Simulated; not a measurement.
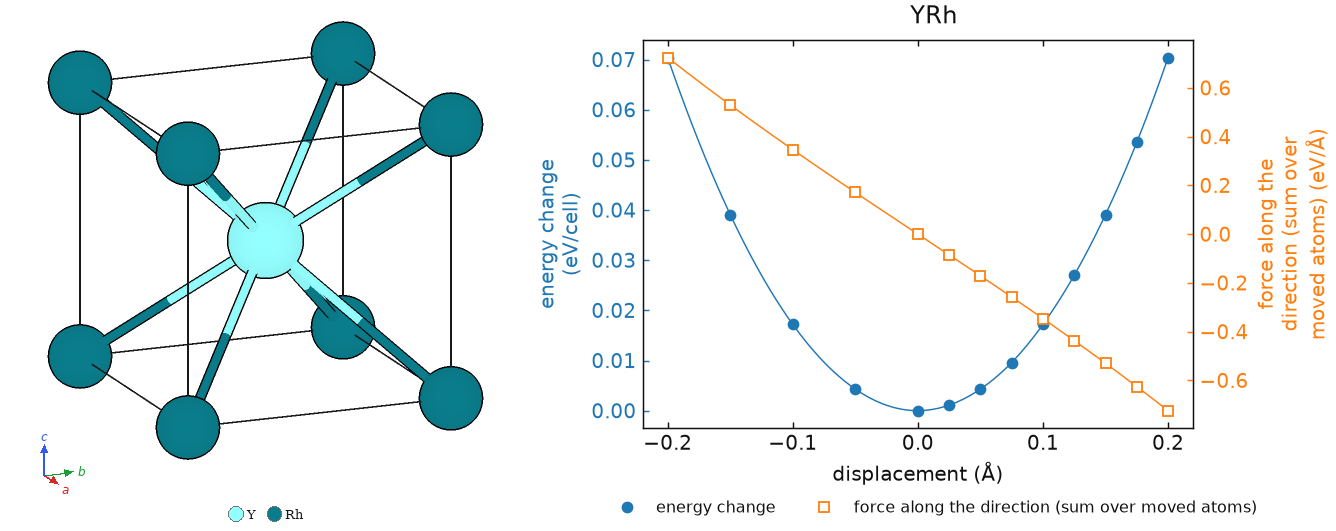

**Figure.** Energy change and force along the direction (sum over moved atoms) against displacement for YRh, space group Pm-3m (No. 221). The cell is drawn beside the plot.

The points at displacement −0.15, −0.05, 0.1 and 0.2 follow from computed ones by symmetry.

The energy rises on both sides of the starting structure, which is therefore the lowest of these points. The energy change is 0.0704 eV/cell at displacement −0.200 Å and 0.0704 eV/cell at 0.200 Å; the lowest computed point is at displacement 0.000 Å (0.0000 eV/cell), in a single well. The force along the direction (sum over moved atoms) falls from 0.72 eV/Å at displacement −0.200 Å to −0.72 eV/Å at 0.200 Å, and changes sign near 0.000 Å. The harmonic force constant k (E = k x²/2 near the start) is 3.41 eV/Å².

Calculation: all atoms of one element of a crystal moved along a line, all else fixed, by plane-wave density functional theory with PAW datasets, free energies less that of the undisturbed cell; scalar-relativistic. Level: PBEsol, no spin polarisation.

wave cutoff 420 eV; k mesh 14×14×14; occupations Gaussian; smearing width 0.15 eV; k shift (0, 0, 0) (mesh steps); start as given; moved element Y; direction (0.7071, −0.7071, 0) (Cartesian unit vector).

Structure:
```xyz
2
Lattice="3.4070 0.0000 0.0000 0.0000 3.4070 0.0000 0.0000 0.0000 3.4070" Properties=species:S:1:pos:R:3 pbc="T T T"
Y     1.7035    1.7035    1.7035
Rh    0.0000    0.0000    0.0000
```

Note: reference crystal is not relaxed.

Run times: 9 of the runs behind this (PBEsol single point; inputs of 2 atoms) needed 4.2 to 40 s of wall time each (median 35 s), on one thread of Arm Neoverse V1. Launch command: `dft run input.yaml --threads 1 --pin off --max-ram 2560MiB --backend cpu --events-out ev --progress --plain --runs-dir out`. The hosts were shared with other jobs. The program was a development build.
